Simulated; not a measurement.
# FeCo (slab): what the fields show

Input

```
crystal:
  lattice:
    - [2.800416293, 0.0, 0.0]
    - [0.0, 2.800416293, 0.0]
    - [0.0, 0.0, 24.0010407325]
  atoms:
    - { symbol: Fe, position: [0.5, 0.5, 0.3541513093], spin: 2.99 }
    - { symbol: Co, position: [0.0, 0.0, 0.4124907856], spin: 1.98 }
    - { symbol: Fe, position: [0.5, 0.5, 0.4708302619], spin: 2.99 }
    - { symbol: Co, position: [0.0, 0.0, 0.5291697381], spin: 1.98 }
    - { symbol: Fe, position: [0.5, 0.5, 0.5875092144], spin: 2.99 }
    - { symbol: Co, position: [0.0, 0.0, 0.6458486907], spin: 1.98 }
basis:
  ecutwfc: 420
kpoints:
  mp_grid: { grid: [10, 10, 1] }
hamiltonian:
  xc: pbesol
scf:
  occupations: { method: gaussian, width: 0.1 }
output:
  forces: true
  eigenvalues: true
  populations: true
  write_density: true
  write_potential: true
  elf: true
  volumetric_format: npy
magnetization:
  spin_polarized: true
relax:
  adjacent_minimum: "off"
  f_tol: 0.03
  max_steps: 70
  constraints: [{ sites: [0, 1, 2] }]
efield:
  axis: 3
  dipole_correction: true
  ramp_width: 0.04
```

Run with:

```sh
dft run input.yaml --threads 2 --pin off --max-ram 5120MiB --backend cpu --events-out ev --progress --plain --runs-dir out
```

The fields are those of the run's last geometry, not of the input's.

Relaxed with some atoms held in place (force components of up to 0.5 eV/Å remain on those); spin-polarised.

Computed with DFT PBEsol, scalar-relativistic, plane waves, PAW.

The density is the valence pseudo-density of a PAW calculation; it isn't the true density close to the nuclei.

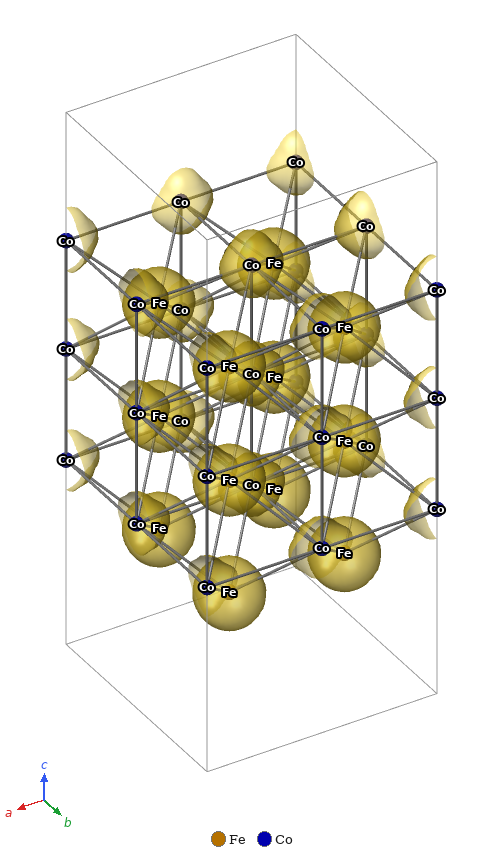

Figure 1. Isosurfaces of the spin density at +0.3 (yellow) and −0.3 e/Å³ (cyan), seen at an oblique angle. Sticks mark near contacts.

Q: Describe the spin distribution.

A: The spin density sits on Fe: +2.9 μB, +2.7 μB and +2.6 μB; Co: +1.8 μB (×3) in one cell of 6 atoms: parallel moments (a ferromagnetic arrangement) in this solution. The cell of the calculation (6 atoms) carries 13.7 μB of net spin moment. Only one sign reaches the isovalue.

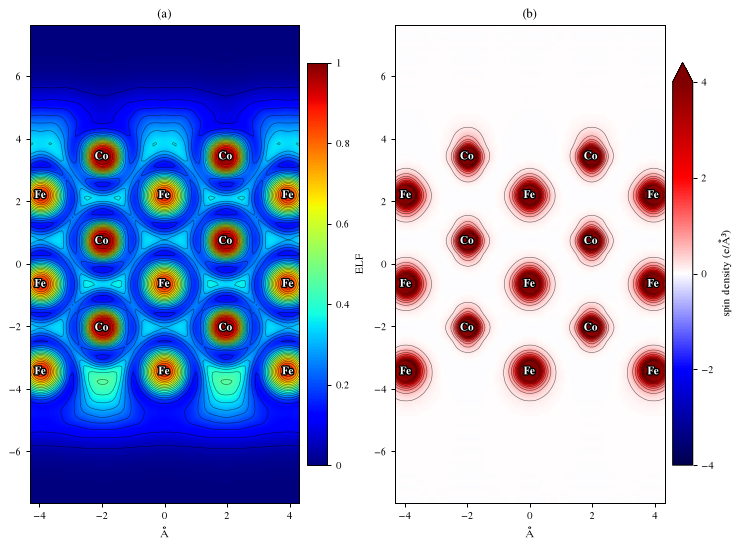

Figure 2. (a) ELF; (b) spin density (up minus down) on the (110) plane of the calculation cell, a cut from vacuum to vacuum.

Q: Interpret the plot.

A:
- The plane passes through Fe and Co nuclei.
- Fe–Co (2.34 Å): the ELF is about 0.25 at the midpoint; no shared electron pair shows on this line.
- Co–Co (2.70 Å): the ELF is about 0.35 at the midpoint.
- Fe–Co (2.41 Å): the ELF is about 0.25 at the midpoint: no shared electron pair shows on this line.
- Fe–Co (2.46 Å): the ELF is about 0.25 at the midpoint; no shared electron pair shows on this line.
- Co–Co (2.77 Å): the ELF is about 0.35 at the midpoint.
- The features right at Fe and Co lie inside the PAW spheres, where the map follows smoothed inner orbitals and isn't to be read closely.

Q: Metal or insulator at this level of theory?

A: It has no gap at the Fermi level in this calculation.

Run time: a run of the PBEsol relaxation behind this (6 atoms in its input) took 2.6 min of wall time on 2 threads of Intel Xeon Platinum 8259CL (Skylake/Cascade Lake), with a peak memory of 0.79 GiB. The host was shared, and the program was a development build.
